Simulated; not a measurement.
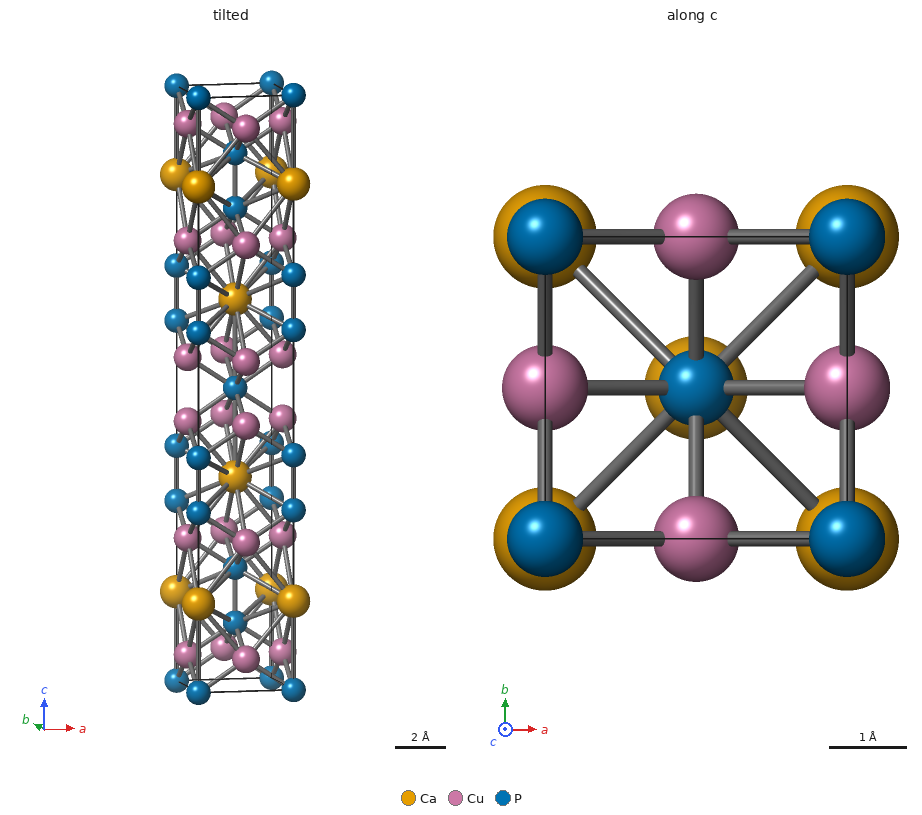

The figure gives a ball-and-stick picture of the atoms, viewed slightly off an axis and along the c axis. One conventional unit cell is framed, with atoms on its boundary repeated.

**What composition does the cell have?**

Ca2Cu6P5. The cell holds 4 Ca, 12 Cu, 10 P, counting shared atoms by their share.

**Which of the Bravais lattices applies?**

Body-centred tetragonal.

The structure comes from a structure listed in the Materials Project. Earlier steps of the study may have refined or changed the cell and positions. It was set up as input for a calculation with the program.

Run time: the PBEsol phonon run behind this was stopped at its time limit after 34 min of wall time on 4 threads of Intel Xeon 6975P-C (Granite Rapids). Shared host; development build.
